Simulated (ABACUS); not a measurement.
# A series of single points on LaAs

System: LaAs (2 atoms in the cell).
Method: Kohn-Sham DFT of a periodic cell, PBE, PseudoDojo NC SR 0.4.1 PBE standard, no spin polarisation (ABACUS 3.10.1).

The 7 runs differ only in the geometry, by an even scaling of the cell at fixed fractional positions. The structure derives from an entry of the Crystallography Open Database.

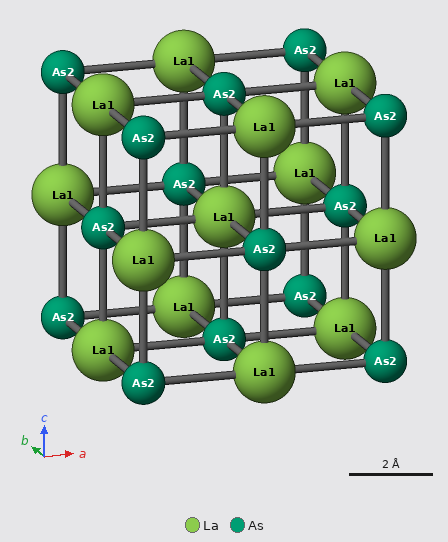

Figure 1. The structure of run 4 (ball-and-stick view of the cell 4 times as large as that of the calculation, set on its symmetry axes, seen slightly off an axis; atoms are numbered from 1 in the order of the input).

**Input of run 4**
```
INPUT_PARAMETERS
suffix              LaAs
calculation         scf
basis_type          pw
pseudo_dir          ./
symmetry            1
dft_functional      pbe
ecutwfc             111
pseudo_rcut         10
nspin               1
nbands              17
ks_solver           dav
smearing_method     fd
smearing_sigma      0.00367493
scf_thr             1e-08
scf_nmax            100
mixing_type         broyden
mixing_beta         0.7
cal_force           1
cal_stress          1
kpar                4
```

**File STRU of run 4**
```
ATOMIC_SPECIES
La 138.9055 La.upf
As 74.9216 As.upf

LATTICE_CONSTANT
1.8897261246

LATTICE_VECTORS
0.0000000000 3.0755000000 3.0755000000
3.0755000000 0.0000000000 3.0755000000
3.0755000000 3.0755000000 0.0000000000

ATOMIC_POSITIONS
Direct

La
0.0
1
0.5000000000 0.5000000000 0.5000000000 1 1 1

As
0.0
1
0.0000000000 0.0000000000 0.0000000000 1 1 1
```

**File KPT of run 4**
```
K_POINTS
0
Gamma
8 8 8 0 0 0
```

Command:
```bash
OMP_NUM_THREADS=1 mpirun -np 4 abacus > log
```

Run 2 differs from it as follows:
```diff
-0.0000000000 3.0755000000 3.0755000000
-3.0755000000 0.0000000000 3.0755000000
-3.0755000000 3.0755000000 0.0000000000
+0.0000000000 3.0339340938 3.0339340938
+3.0339340938 0.0000000000 3.0339340938
+3.0339340938 3.0339340938 0.0000000000
```

**Results, with one run withheld**

| run | volume per atom (Å³) | free energy per atom, from the lowest run given (meV) | pressure (GPa) |
| --- | --- | --- | --- |
| 1 | 27.345 | 43.23 | 6.30 |
| 2 | 27.927 | ? | ? |
| 3 | 28.508 | 10.26 | 2.86 |
| 4 | 29.090 | 2.56 | 1.37 |
| 5 | 29.672 | 0.00 | 0.03 |
| 6 | 30.254 | 2.10 | −1.19 |
| 7 | 30.836 | 8.41 | −2.28 |

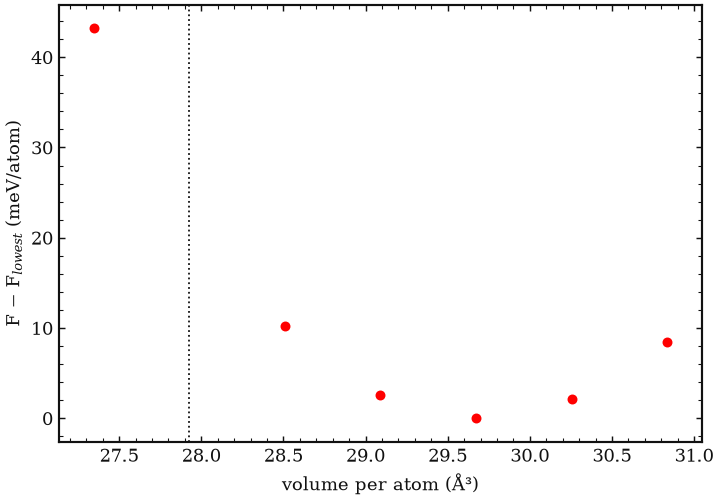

Figure 2. Free energy per atom of the runs given; the dotted line marks run 2.

What should run 2 give?

A cubic polynomial in V^(−2/3) (the Birch–Murnaghan form), fitted to the 6 runs given, misses them by under 0.01 meV per atom. With x = V^(−2/3) − 0.10535 Å⁻², it reads F = 1.4001 + 2644.6 x + 1.2483e+06 x² + 1.3586e+05 x³ (meV per atom). At run 2 it gives 23.60 meV per atom, and the run itself gives 23.62. The slope of the fit gives a pressure −dF/dV of 4.51 GPa there, and the run prints 4.50 GPa. The fit has its minimum at 29.692 Å³ per atom, where V d²F/dV² gives 65.1 GPa: the bulk modulus at this level, since symmetry fixes the shape and the positions.

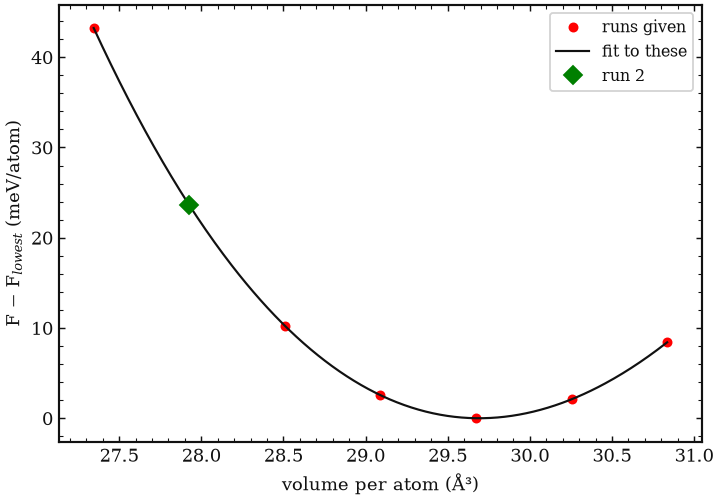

Figure 3. The fit and the withheld run.

**Some lines of the output (run 2)**
```
[...]
                          Volume (Bohr^3) = 376.916
                             Volume (A^3) = 55.8532
 E_Fermi        0.7740311272         10.5312337592
 E_Fermi        0.7859926391         10.6939784781
 E_Fermi        0.7830920077         10.6545133636
 E_Fermi        0.7853155075         10.6847656298
 E_Fermi        0.7854458365         10.6865388466
 E_Fermi        0.7854732620         10.6869119899
 E_KS(sigma->0) -282.5738065262      -3844.6138743055
 E_Fermi        0.7854783796         10.6869816183
 final etot is -3844.6152434 eV
 EFERMI = 10.686981618 eV
 TOTAL-PRESSURE: 44.950125 KBAR
 !FINAL_ETOT_IS -3844.6152433703941824 eV
```

Wall times with 2 atoms in the input: PBE equation of state (6 runs), 15 to 23 s each on 4 MPI ranks of Intel Xeon 6975P-C (Granite Rapids); PBE single point, 67 s on 4 MPI ranks of Intel Xeon Platinum 8259CL (Skylake/Cascade Lake). The times give a sense of scale, and aren't a controlled comparison. The hosts were shared with other jobs, which can slow a run.
